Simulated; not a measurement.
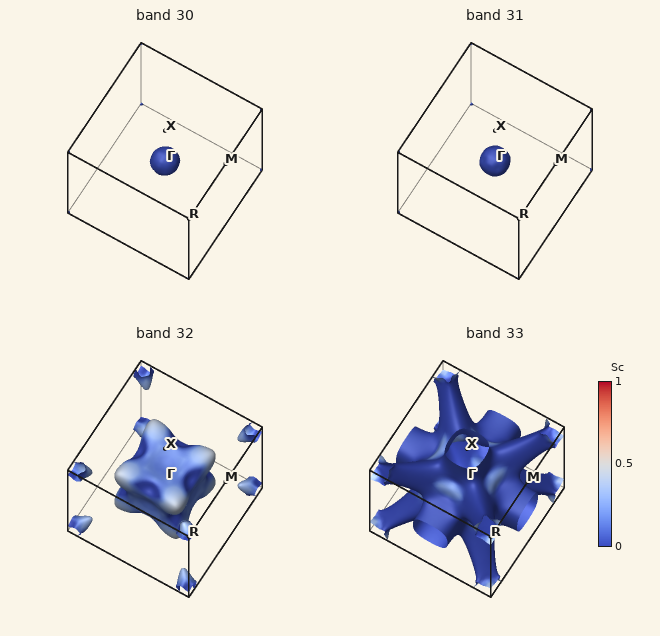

Fermi surface of ScPt₃ (Pm-3m) (the four sheets of greatest area among five bands), coloured by the weight of the states on Sc (Voronoi cells).

Theory: DFT PBE, scalar-relativistic, plane waves, PAW; levels and slopes on a dense k mesh at the converged density. No spin polarisation. The levels come from a k mesh of 30×30×30 points. Unrelaxed database geometry (residual pressure 8 GPa).

### On which elements do the states at the Fermi level lie?

Band 30: almost wholly on Pt; Sc holds 3 %. Band 31: almost wholly on Pt; Sc holds 2 %. Band 32: Pt (81 %) and Sc (19 %). Band 33: almost wholly on Pt; Sc holds 3 %.

Spin-orbit coupling is left out; with Pt it can split, shift or remove sheets. A band edge lies within 0.03 eV of the Fermi level, so pockets and density of states there aren't settled.

The run behind this (4 atoms in its input) needed 89 s on one thread of Arm Neoverse V1, with a peak memory of 1 GiB. The host was shared, and the program was a development build.
